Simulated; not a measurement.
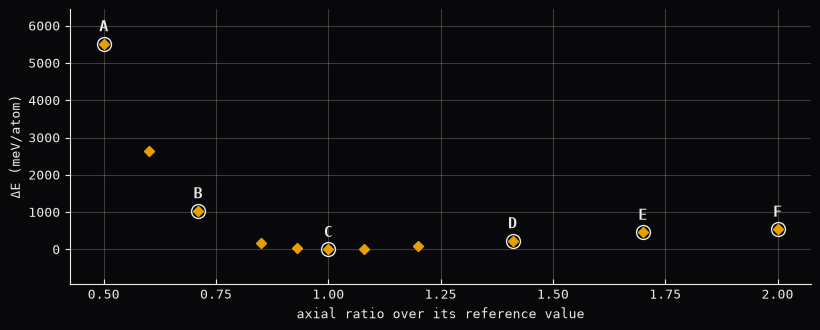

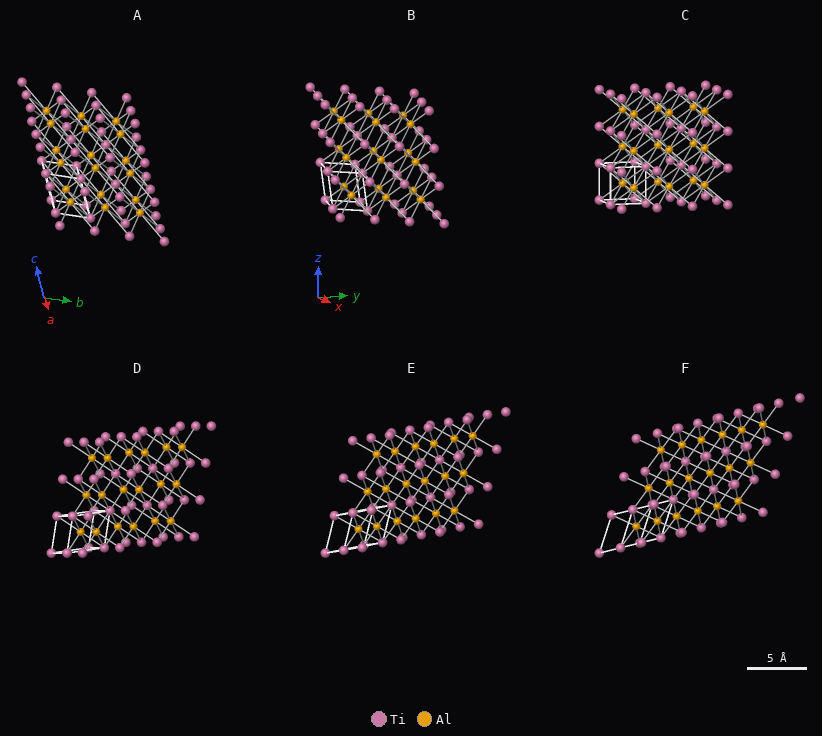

Energy scan for solid TiAl (Pm-3m), in which the ratio of the cell's length along [111] to its lengths across, counted as 1 for the reference, is changed at fixed volume (a trigonal path), with the atoms kept at their fractional coordinates. x, y and z are the Cartesian axes of the input. The lettered frames are marked on the plot. The picture is a ball-and-stick view of the cell of the calculation, repeated 2 × 3 × 3 with one cell outlined, seen slightly off an axis.

These are results of an electronic-structure code, DFT LDA, scalar-relativistic, plane waves, PAW, not measurements. Set-up: plane-wave cutoff 420 eV; k-point mesh 16 × 16 × 16; occupations gaussian; smearing width 0.15 eV; no spin polarisation. Energies (free energies at the smearing named) are counted from the cell as listed in its source, which wasn't relaxed.

Describe the profile.

The lowest computed point lies at the relative ratio 1.00 (0 meV/atom). At the ends of the scan the energy is 5517 meV/atom (0.50) and 542 meV/atom (2.00). The unrelaxed reference is under a pressure of −5.8 GPa. The distortion takes the space group from Pm-3m to R-3m, except for Fm-3m at 2.00. At the relative ratio 2.00 the cell of the drawing goes a 3.179 → 3.568 Å, b 3.179 → 3.568 Å, c 3.179 → 3.568 Å, α 90.0° → 60.0°, β 90.0° → 60.0°, γ 90.0° → 60.0°.

Cost: 11 of the runs behind this (LDA single point; inputs of 2 atoms) took 4.1 to 13 s of wall time each (median 9.7 s), on one thread of Intel Xeon Platinum 8259CL (Skylake/Cascade Lake). Launch command: `dft run input.yaml --threads 1 --pin off --max-ram 2560MiB --backend cpu --events-out ev --progress --plain --runs-dir out`. The hosts were shared with other jobs. The program was a development build.
